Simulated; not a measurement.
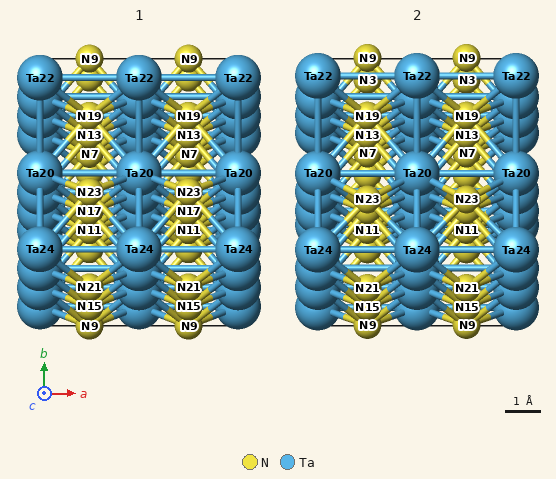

Two geometries of a slab of composition TaN (cut from the P-6m2 phase), drawn at one scale. One is the start of a relaxation, the other its converged end. The picture is a ball-and-stick view of the 2 × 1 repeat of the cell, outlined in the plane, without the vacuum (origin shifted), seen along the c axis.

All numbers below come from DFT PBEsol, scalar-relativistic, plane waves, PAW. (plane-wave cutoff 420 eV; k-point mesh 12 × 5 × 1; occupations gaussian; smearing width 0.1 eV; no spin polarisation; dipole correction; atoms relaxed in a fixed cell; force threshold 0.02 eV/Å; at most 60 steps)

Which geometry has the lower energy?

Answer. Structure 2 is the relaxed one. Case: (2 1 0) slab, atoms relaxed. The slab is the (2 1 0) face of TaN. An N atom moves most relative to the structure's centre: 0.24 Å at 62° to the normal (−c side). By element the largest moves are N 0.24 Å, Ta 0.18 Å. The cell doesn't change. Among the contacts that change: N–Ta 2.216 → 2.044 Å, Ta–Ta 2.924 → 2.784 Å, N–Ta 2.216 → 2.111 Å, Ta–Ta 2.924 → 2.823 Å. Bond angles that change, for instance: Ta–N–Ta 135.2° → 144.8°, Ta–N–Ta 80.7° → 89.2°, Ta–N–Ta 135.2° → 143.3°. After 4 accepted moves (5 points after the start) the energy has fallen by 1.531 eV per cell of the calculation. The largest force component goes from 3.5 to 0.014 eV/Å. 1 step only repeated the SCF at the same geometry.

The PBEsol relaxation behind this (24 atoms in its input) took 11 min of wall time on 2 threads of AMD EPYC 7R13 (Zen 3), with a peak memory of 1.9 GiB. Launch command: `dft run input.yaml --threads 2 --pin off --max-ram 5120MiB --backend cpu --events-out ev --progress --plain --runs-dir out`. The host was shared with other jobs. The program was a development build.
